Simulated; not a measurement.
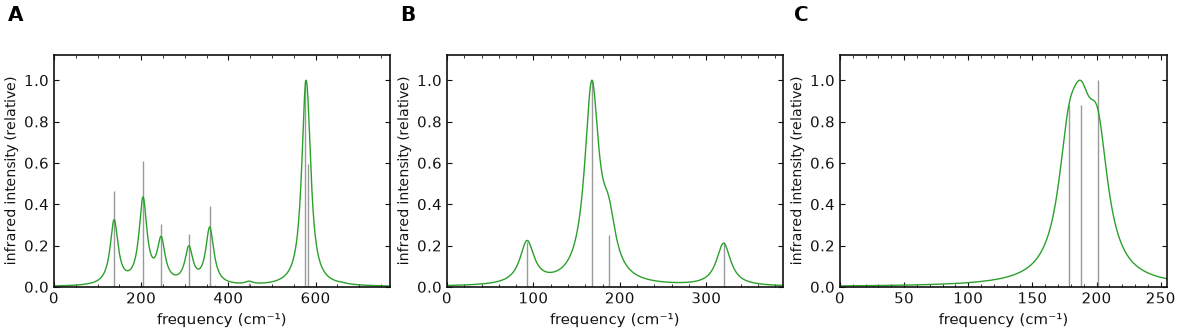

Each panel shows the infrared spectrum of the zone-centre phonons for one of these solids: LiTaO₃, R3c (No. 161), 10.5 Å³/atom; RbO, Immm (No. 71), 21.6 Å³/atom; SrHfN₂, R-3m (No. 166), 14.0 Å³/atom.

Method: perturbation theory at the zone centre of a relaxed insulator, optical modes (intensities summed over a level), dielectric tensors and Born charges, a negative frequency is imaginary, spin-unpolarised plane waves. Level: PBEsol.

Match the panels to the solids.

A is LiTaO₃ (strongest line at 576.3, highest clear line at 582.4 cm⁻¹); B is SrHfN₂ (strongest line at 167.5, highest clear line at 320.0 cm⁻¹); C is RbO (strongest line at 200.9, highest clear line at 200.9 cm⁻¹).

For SrHfN₂, limits of the calculation: response not fully shown to be converged on the k mesh.

Time and hardware: 3 timed runs behind this (PBEsol phonon) took 2.1 to 4.8 min of wall time each, on 2 to 4 threads of various AMD EPYC, Arm Neoverse and Intel Xeon processors. The hosts were shared with other jobs. The program was a development build.
